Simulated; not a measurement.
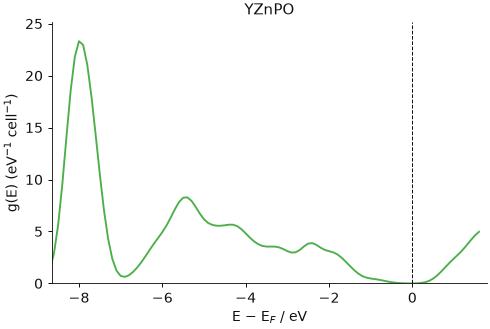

Density of states. Energies are counted from the Fermi level. The DOS curve is built from the levels of the k mesh with Gaussians 0.55 eV wide, which also blur the band edges; ripples of that width can come from the mesh.

Calculation on YZnPO, space group R-3m (No. 166), 8 atoms in the primitive cell, relaxed with r2SCAN; a = 3.875 Å, c = 30.293 Å (hexagonal axes).

PBE, built-in PAW set, no spin polarisation, no spin-orbit coupling, 8×8×8 k mesh, 420 eV cutoff.

**Is there a gap at the Fermi level, and how wide?**

There is a gap; over the k points computed it is 1.27 eV (indirect; the smallest direct gap on the k mesh is 1.38 eV).

**Where is the tallest peak of the filled states in the window?**

Within the window shown, the tallest peak of the filled states lies 7.3 eV under the valence-band top, at about 23 states per eV and cell.

LDA, GGA and most meta-GGA functionals understate gaps. The cell comes from a database of computed structures, and whether it is the stable form of this composition wasn't checked.

The PBE band structure behind this (8 atoms in its input) needed 9 s (wall time) on 4 threads of Arm Neoverse V1. Command: `dft run input.yaml --threads 4 --pin off --max-ram 5529MiB --backend cpu --events-out ev --progress --plain --runs-dir out`. The host was shared, and the program was a development build.
